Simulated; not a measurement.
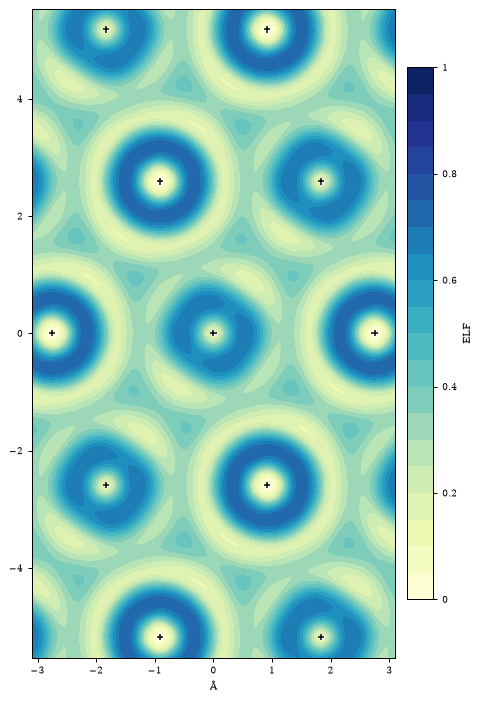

The electron localisation function on a plane through atoms (crosses mark nuclei in the plane).

The calculation used DFT PBE, scalar-relativistic, plane waves, PAW.

Candidates:
A. TaRu, a = 5.50 Å, b = 5.50 Å, c = 5.50 Å, α = 109.47°, β = 109.47°, γ = 109.47°. Space group Pm-3m; computed without spin polarisation.
B. TiO2, a = 3.82 Å, b = 3.83 Å, c = 5.38 Å, α = 109.26°, β = 109.42°, γ = 91.00°. Space group P1; a structure from a database of computed crystals, not necessarily the ambient phase; changed on purpose from its base cell (all atoms moved at random (sigma 0.07 Å), cell strained at random (1 %)); not relaxed (largest force 1.8 eV/Å); computed pressure about 2 GPa in this cell; computed without spin polarisation.
C. Ta4C3, a = 4.39 Å, b = 4.39 Å, c = 4.39 Å, α = 90.00°, β = 90.00°, γ = 90.00°. Space group Pm-3m; a structure from a database of computed crystals, not necessarily the ambient phase; changed on purpose from its base cell (volume × 0.97); computed pressure about 9 GPa in this cell.

> Which system is this?

Candidate A: TaRu on the (010) plane of the calculation cell, which holds Ta and Ru. Ta–Ru (2.75 Å): the ELF is about 0.30 at the midpoint: no shared electron pair shows on this line.

Wall time of the runs: PBE single point (2 runs, 6 to 7 atoms), 17 to 42 s each on 1 to 2 threads; PBE cell relaxation (8 atoms), 77 s on one thread. They ran on Intel Xeon at 2.5 GHz (Skylake/Cascade Lake). This isn't a like-for-like benchmark. The hosts were shared with other jobs. The program was a development build.
